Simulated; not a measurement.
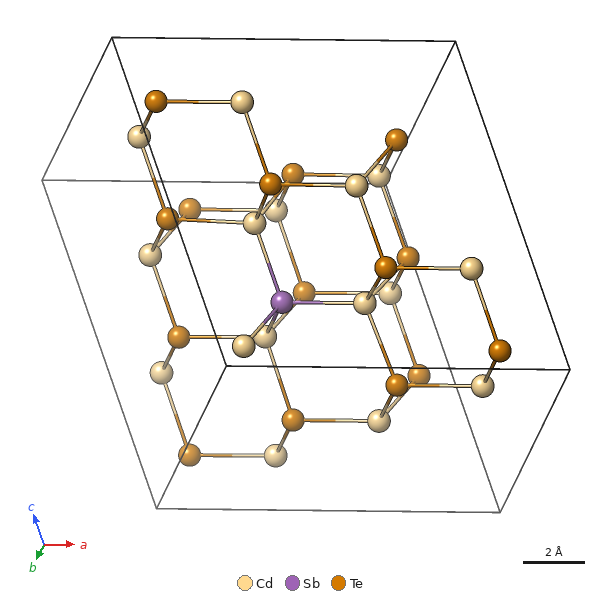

The figure gives a ball-and-stick picture of the atoms, viewed from a general direction. The supercell is outlined; an atom on or near a face, edge or corner is repeated at each equivalent position. The host is CdTe, in a cell of 32 sites, and the cell carries a charge of -1.

How does this supercell depart from the perfect host?

Antimony on a tellurium site (a substitutional impurity). It is bonded to four Cd in a tetrahedral arrangement at about 2.8 Å.

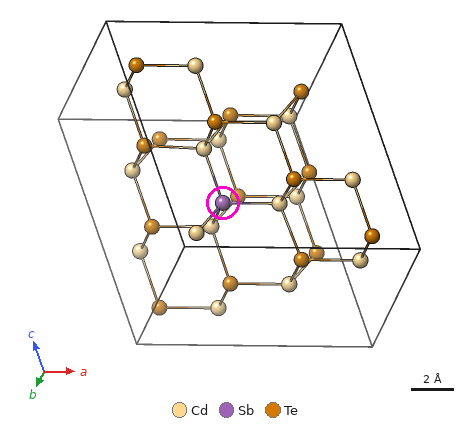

The same cell with a ring at the defect's site.

The atoms were relaxed in the host's cell with DFT PBE, scalar-relativistic, plane waves, PAW.

The PBE relaxation behind this (32 atoms in its input) took 2 min on 4 threads of Intel Xeon Platinum 8259CL (Skylake/Cascade Lake), with a peak memory of 3.9 GiB. The machine was shared with other jobs. The program was a development build.
